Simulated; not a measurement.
WC (slab)

```
CELL_PARAMETERS angstrom
2.92177 0.00000 0.00000
-1.46089 3.80899 0.00000
0.00000 0.00000 26.03273
ATOMIC_POSITIONS crystal
C 0.10895 0.21801 0.30781
W 0.72517 0.45037 0.34817
C 0.01004 0.02025 0.35749
W 0.46125 0.92254 0.41955
C 0.74594 0.49202 0.43237
W 0.18151 0.36313 0.49260
C 0.46851 0.93731 0.50458
W 0.90356 0.80726 0.56504
C 0.18877 0.37771 0.57736
W 0.62371 0.24752 0.63757
C 0.90983 0.81912 0.65108
W 0.33680 0.67288 0.70637
```

The SCF solution may not be the lowest one.

Method: DFT PBE, scalar-relativistic, plane waves, PAW.

Predict the valence pseudo-density and electron localisation function between the atoms.

Answer. C–C (1.50 Å): ρ is about 1.6 e/Å³ halfway; the ELF peaks at about 0.85 between the atoms.
W–C (2.01 Å): ρ at the midpoint is about 1 e/Å³; the ELF peaks at about 0.75 in the valence shell of C, 0.6 Å from its nucleus, and is about 0.35 at the midpoint.
W–W (2.74 Å): ρ is about 0.44 e/Å³ halfway; the ELF is about 0.40 at the midpoint.

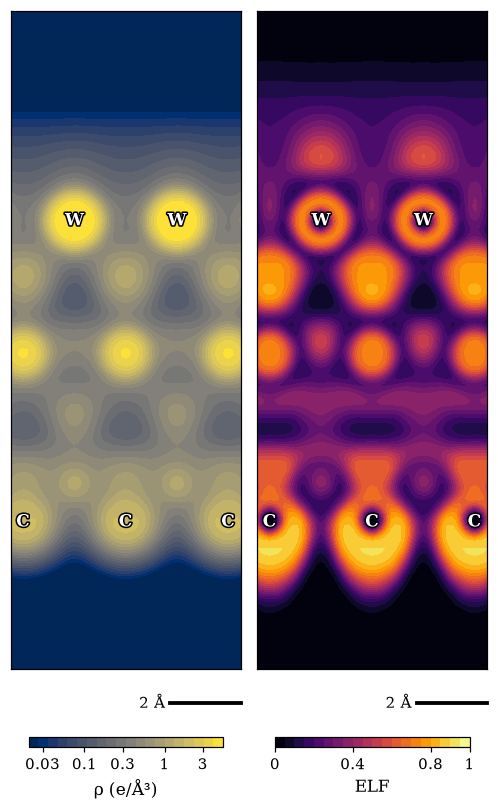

Computed valence pseudo-density and electron localisation function on the (010) plane of the calculation cell, a cut from vacuum to vacuum, in this order. Atoms just off the plane (W, 0.6 Å away and C, 0.6 Å away) can leave unmarked features too.

In a PAW calculation such maps are meaningful between the atoms, not at the nuclei.

A run of the PBE relaxation behind this (12 atoms in its input) took 35 min of wall time on one thread of Intel Xeon Platinum 8488C (Sapphire Rapids), with a peak memory of 1.1 GiB. Command: `dft run input.yaml --threads 1 --pin off --max-ram 2560MiB --backend cpu --events-out ev --progress --plain --runs-dir out`. The host was shared, so the time is rough. The program was a development build.
